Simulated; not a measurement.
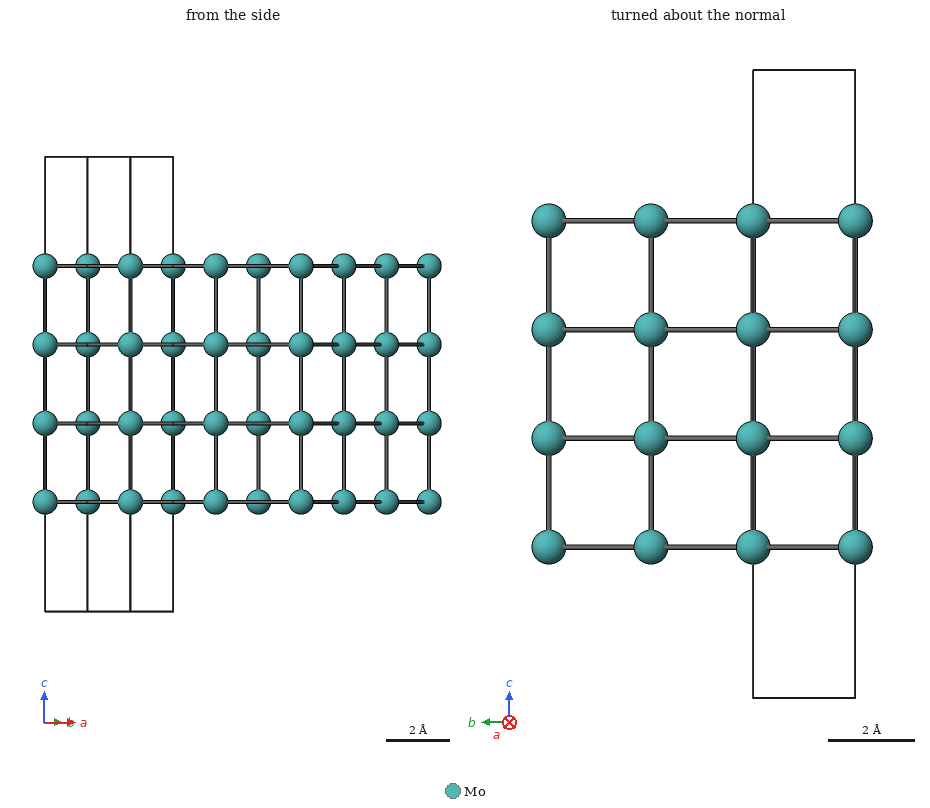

A ball-and-stick picture of a periodic slab, seen from the side and turned about the normal. The surface normal points up in side views; the box is the simulation cell. 3×3 cells are drawn in the plane, with atoms at the edges repeated.

The cell holds 4 Mo.

Question: Read the thickness off the scale bar.

Answer: About 8 Å from the lowest to the highest atom, with about 7 Å of vacuum to the next image.

Question: What layers make up the slab, from top to bottom?

Answer: Four planes: Mo / Mo / Mo / Mo.

Question: What is bonded to what?

Answer: Mo takes two kinds of site: two a cell with seven Mo at about 2.5 to 2.7 Å; two a cell with eight Mo at about 2.5 to 2.7 Å. The contacts within bonding distance build Mo layers parallel to the surface.

Provenance: a structure listed in the Materials Project. The crystal was then opened or pressed together across a cut. It went into a calculation with the program.

At this level of theory the run's own cell isn't at rest (forces up to 0.7 eV/Å), so its distances can differ from those at equilibrium, the more so the softer the solid.

Run time: the r2SCAN single point behind this (4 atoms in its input) needed 59 s (wall time) on 2 threads of Arm Neoverse V1, with a peak memory of 1 GiB. Launch command: `dft run input.yaml --threads 2 --pin off --max-ram 5120MiB --backend cpu --events-out ev --progress --plain --runs-dir out`. The host was shared with other jobs. The program was a development build.
